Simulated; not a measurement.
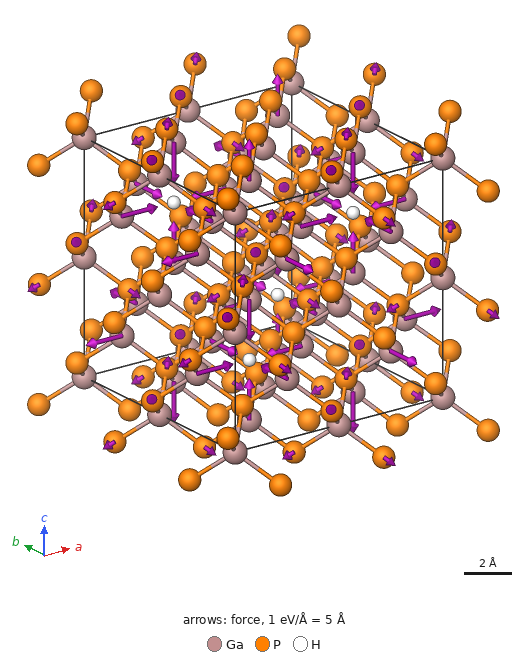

Starting geometry of a defect cell of composition Ga8P8H (cell charge −1) with the computed forces as purple arrows. Style: ball-and-stick. Shown: the conventional cell (4 times the calculation's cell), from a free direction. Lengths and directions refer to the drawn axes.

Case: H interstitial, charge -1, atoms relaxed at the host's cell.

Theory: DFT PBE, scalar-relativistic, plane waves, PAW.

Input file:
```yaml
crystal:
  lattice:
    - [0.0, 5.5051169764, -5.5051169764]
    - [5.5051169764, 5.5051169764, 0.0]
    - [5.5051169764, 0.0, -5.5051169764]
  atoms:
    - { symbol: Ga, position: [0.4992033967, 0.4992033967, 0.0007966033] }
    - { symbol: Ga, position: [0.4992033967, 0.0007966033, 0.0007966033] }
    - { symbol: Ga, position: [1.0007966033, 0.4992033967, 0.0007966033] }
    - { symbol: Ga, position: [1.0, 0.0, 0.0] }
    - { symbol: Ga, position: [0.5, 0.5, 0.5] }
    - { symbol: Ga, position: [0.4992033967, 0.0007966033, 0.4992033967] }
    - { symbol: Ga, position: [1.0007966033, 0.4992033967, 0.4992033967] }
    - { symbol: Ga, position: [1.0007966033, 0.0007966033, 0.4992033967] }
    - { symbol: P, position: [0.3750661722, 0.3750661722, 0.3750661722] }
    - { symbol: P, position: [0.3750661722, 0.8748014833, 0.3750661722] }
    - { symbol: P, position: [0.8748014833, 0.3750661722, 0.3750661722] }
    - { symbol: P, position: [0.8733585868, 0.8733585868, 0.3799242397] }
    - { symbol: P, position: [0.3750661722, 0.3750661722, 0.8748014833] }
    - { symbol: P, position: [0.3799242397, 0.8733585868, 0.8733585868] }
    - { symbol: P, position: [0.8733585868, 0.3799242397, 0.8733585868] }
    - { symbol: P, position: [0.8733585868, 0.8733585868, 0.8733585868] }
    - { symbol: H, position: [0.75, 0.75, 0.75] }
  host:
    lattice:
      - [0.0, 2.7525584882, 2.7525584882]
      - [2.7525584882, 0.0, 2.7525584882]
      - [2.7525584882, 2.7525584882, 0.0]
    atoms:
      - { symbol: Ga, position: [0.0, 0.0, 0.0] }
      - { symbol: P, position: [0.25, 0.25, 0.25] }
total_charge: -1
basis:
  ecutwfc: 420
  xc_grid: 2
kpoints:
  mp_grid: { grid: [3, 3, 3], shift: [0.0, 0.0, 0.0] }
hamiltonian:
  xc: pbe
scf:
  occupations: { method: gaussian, width: 0.01 }
output:
  forces: true
  stress: false
  eigenvalues: true
  charged_corrections:
    defect_position: [0.75, 0.75, 0.75]
    epsilon: [[12.8535, 0.0, 0.0], [0.0, 12.8535, 0.0], [0.0, 0.0, 12.8535]]
  write_density: true
  write_potential: true
  elf: true
  volumetric_format: npy
relax:
  adjacent_minimum: "off"
  f_tol: 0.025
  max_steps: 45
```

Run as
```bash
dft run input.yaml --threads 4 --pin off --max-ram 8192MiB --backend cpu --events-out ev --progress --plain --runs-dir out
```

Is this structure relaxed? If not, where do the atoms go?

Answer. It isn't relaxed: the largest force vector, on Ga atoms, is 0.39 eV/Å. The atoms end up moving mostly along the starting forces (cosine between the two patterns 0.97). The largest moves, 0.036 Å, are those of Ga1, Ga2, Ga3, Ga6, Ga7 and Ga8. Ga7 goes along +a. By element the largest moves are Ga 0.036 Å, P 0.015 Å. H stays in place. The cell doesn't change. Among the contacts that change: Ga1–P13 2.379 → 2.396 Å, Ga1–P14 2.379 → 2.362 Å, Ga4–P12 2.415 → 2.400 Å, Ga5–P10 2.383 → 2.395 Å. Bond angles that change, for instance: P14–Ga1–P15 107.7° → 109.8°. The energy falls by 46.8 meV per cell of the calculation in 2 geometry steps. The largest force component goes from 0.39 to 0.0087 eV/Å. The run took 6.1 s on 4 threads of Intel(R) Xeon(R) 6975P-C (Granite Rapids) (shared host), peak memory 0.9 GiB.

Limits of the set-up: the periodic images lie only 7.8 Å apart, so the values are limited by the cell's size; the cell is charged, on a uniform background, and energies carry no finite-size correction.
